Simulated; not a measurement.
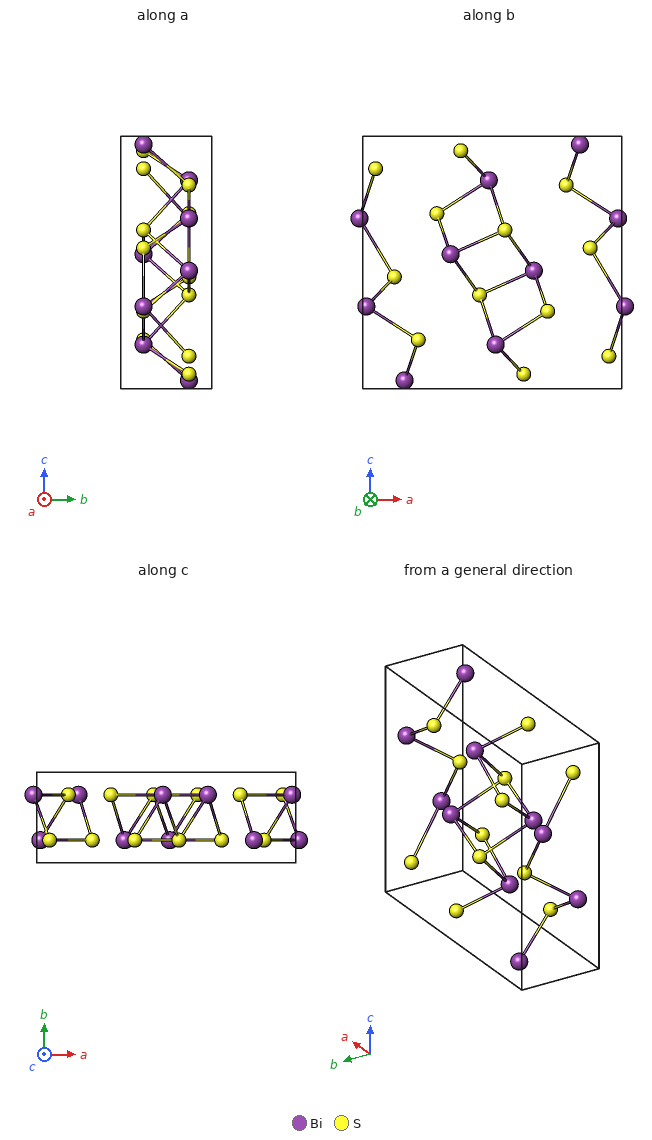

Structure drawing (ball-and-stick), viewed along the a axis, along the b axis, along the c axis and from a general direction. The conventional unit cell is outlined; an atom on or near a face, edge or corner is repeated at each equivalent position.

The box has a = 11.36 Å, b = 3.99 Å, c = 11.08 Å, α = 90.00°, β = 90.00°, γ = 90.00°.

Counted as bonded: Bi–S up to 3.29 Å (cut-off distances).

> What composition does the cell have?

Bi2S3. The cell holds 8 Bi, 12 S, counting shared atoms by their share.

> What is the Hermann-Mauguin symbol of the space group?

Pnma (No. 62), with Bi on 4c, Bi on 4c, S on 4c, S on 4c and S on 4c.

Provenance: a structure listed in the Materials Project. Earlier steps of the study may have refined or changed the cell and positions. A calculation with the program used it as input.

The PBE0 single point behind this (20 atoms in its input) took 2.1 min of wall time on one NVIDIA H100 GPU, with 4 threads of AMD EPYC 7R13 (Zen 3). The host was shared, so the time is rough. The program was a development build.
